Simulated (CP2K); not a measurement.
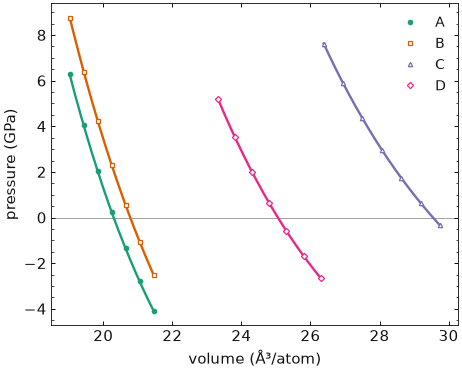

The picture above shows the pressure against volume, with one curve for each compound, for AlP, CdS, GaP and HgSe (all in space group F-43m (No. 216)). The labels are replaced by letters.

Computed with CP2K 2026.2: DFT in Gaussian orbitals with a plane-wave density, no spin polarisation; energies at scaled volumes of the given cell, shape and fractions fixed, counted from the fit's minimum, third-order Birch-Murnaghan fit. Level: PBEsol.

- k mesh: 8×8×8
- occupations: Fermi–Dirac
- potentials: GTH PBE with UZH TZVP basis
- density cutoff: 6123 eV

Which letter stands for which compound?

Answer. A: GaP; B: AlP; C: HgSe; D: CdS.

Caveats: spin-orbit coupling left out, heavy elements (HgSe).

Timing: 4 timed runs behind this (PBEsol equation of state; inputs of 2 atoms) took 85 s to 3 min of wall time each, on 2 threads of Arm Neoverse V1 or Arm Neoverse V2. The hosts were shared with other jobs, which can slow a run.
